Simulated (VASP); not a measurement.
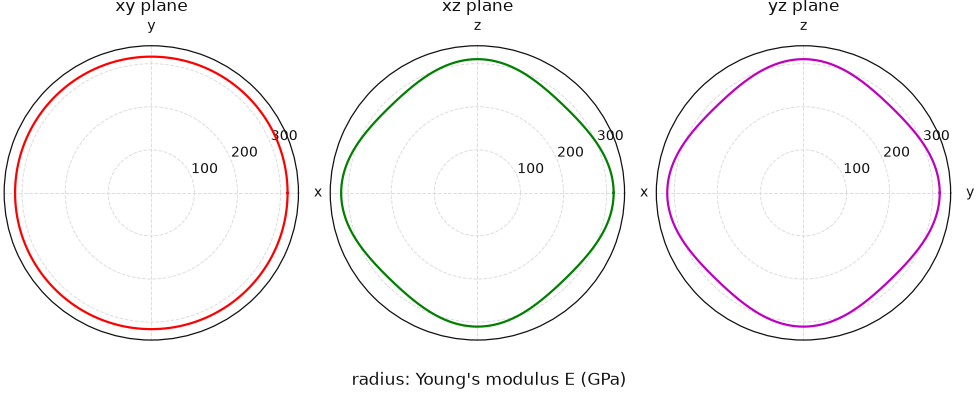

The plot gives the computed Young's modulus as a function of direction in the xy, xz and yz planes.

Method: plane-wave DFT, no spin polarisation; elastic constants in Voigt order on the axes of the given cell (VASP 6.6.1). Level: PBEsol.

### For which of these solids was it computed?
A. SrAlSi, P-6m2 (No. 187), 24.2 Å³/atom
B. ZnS, F-43m (No. 216), 19.3 Å³/atom
C. AlN, P6_3mc (No. 186), 10.5 Å³/atom

C, AlN: E along x, y, z: 316, 316, 310 GPa. The others give: ZnS, E along x, y, z: 58.1, 58.1, 58.1 GPa; SrAlSi, E along x, y, z: 131, 131, 75.2 GPa.

Timing: 3 timed runs behind this (inputs of 2 to 4 atoms) took 7.7 to 42 min of wall time each, on 1 to 4 MPI ranks of various AMD EPYC and Intel Xeon processors. The hosts were shared, so the times are rough.
